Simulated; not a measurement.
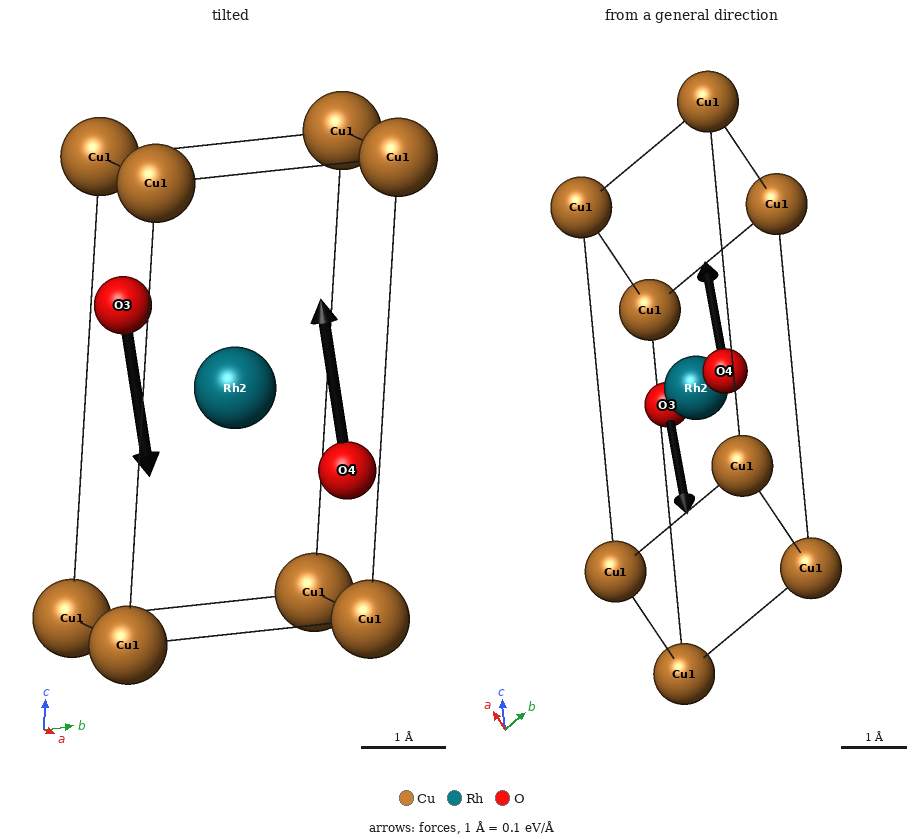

Drawn in the spheres-only manner and seen slightly off an axis and from a general direction. Thin lines show the cell (the run's own, in a reduced setting), with boundary atoms drawn in all their periodic places. The arrows are the computed forces on the atoms.

System: CuRhO2. Method used: DFT, r2SCANh, plane waves, PAW. It ran with a basis cut at 500 eV, k-points about 0.40 Å⁻¹ apart, no spin polarisation.

Q: Is the structure at a minimum of the energy?

A: No. The atoms still feel forces of up to about 0.18 eV/Å, above a usual threshold of 0.01 to 0.03 eV/Å.

Q: Name the atom under the greatest force.

A: O3 and O4, about 0.18 eV/Å.

The starting point was a structure listed in the Materials Project. Earlier steps of the study may have refined or changed the cell and positions. A calculation with the program used it as input.

Cost: the r2SCANh single point behind this (4 atoms in its input) needed 80 s of wall time on one NVIDIA H100 GPU, with 2 threads of AMD EPYC 7R13 (Zen 3). The host was shared, so the time is rough. The program was a development build.
